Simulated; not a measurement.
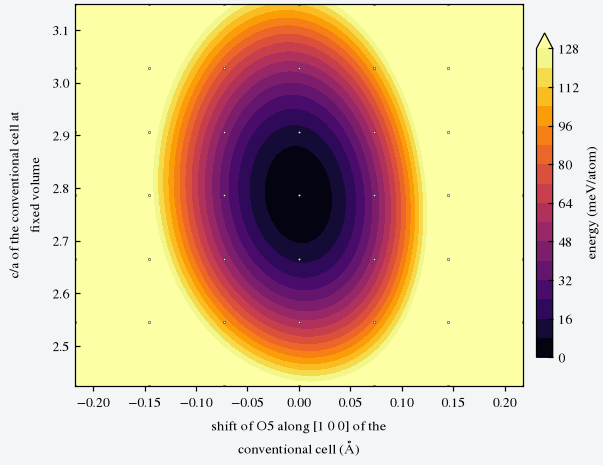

Al2O3 (R-3, No. 148; 10 atoms in the cell). The energy is mapped over a free internal coordinate and the cell. The first coordinate is: shift of O5 along [1 0 0] of the conventional cell, Cartesian (−0.5 0.87 0), its symmetry partners moved as symmetry demands (measured in the relaxed cell); the second: c/a of the conventional cell at fixed volume. Nothing is relaxed (all other coordinates fixed). The grid has 7 × 7 points. Points are written as (first, second). Energies are in meV/atom, from the lowest grid point. Method: DFT LDA, scalar-relativistic, plane waves, PAW. Settings: cutoff 520 eV, k-mesh 6×6×6, gaussian smearing 0.05 eV, no spin polarisation.

Drawn: filled contours, dots at the grid points, one colour for all values above the top of the scale. Between grid points the surface is interpolated.

Estimate the position of the minimum and the force constants in these coordinates.

Answer. The interpolated minimum is at the first coordinate ≈ 0.000 Å, the second coordinate ≈ 2.786. The curvatures there are about 145 eV/Å² and 19 eV, with a cross term of about 5 eV/Å (per cell of 10 atoms). Round the minimum the two coordinates are weakly coupled (coupling 0.09 in units of the two stiffnesses).

PAW datasets: the set soft_1.

Time and hardware: a run of the calculation behind this (10 atoms in its input) needed 8.4 min (wall time) on 2 threads of Arm Neoverse N1. Launch command: `dft run input.yaml --threads 2 --pin off --max-ram 4096MiB --backend cpu --events-out ev --progress --plain --runs-dir out`. The host was shared, and the program was a development build.
